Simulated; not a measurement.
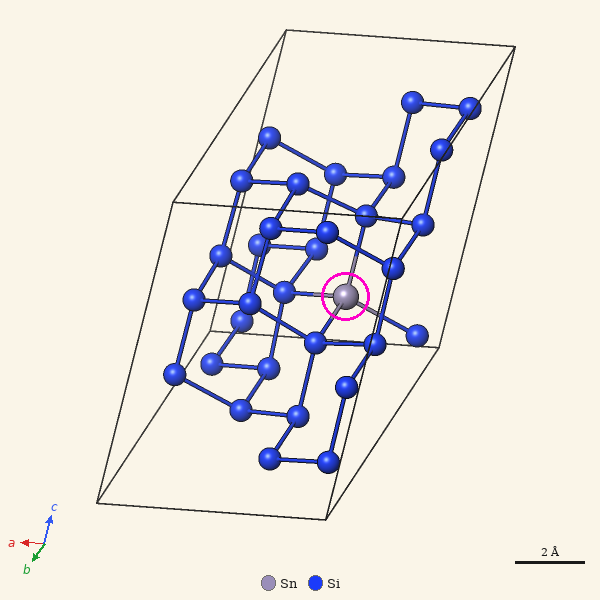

This ball-and-stick model is shown from a general direction. The edges of the supercell are marked. The host is Si, in a cell of 32 sites, and the cell is neutral. A ring marks the defect's site.

### What imperfection does the supercell contain?

Tin on a silicon site (a substitutional impurity). It is bonded to four Si in a tetrahedral arrangement at about 2.5 Å.

The atoms were relaxed in the host's cell with DFT PBE, scalar-relativistic, plane waves, PAW.

Run time: the PBE relaxation behind this (32 atoms in its input) needed 13 s (wall time) on 8 threads of Arm Neoverse V1, with a peak memory of 1 GiB. The machine was shared, so the time is rough. The program was a development build.
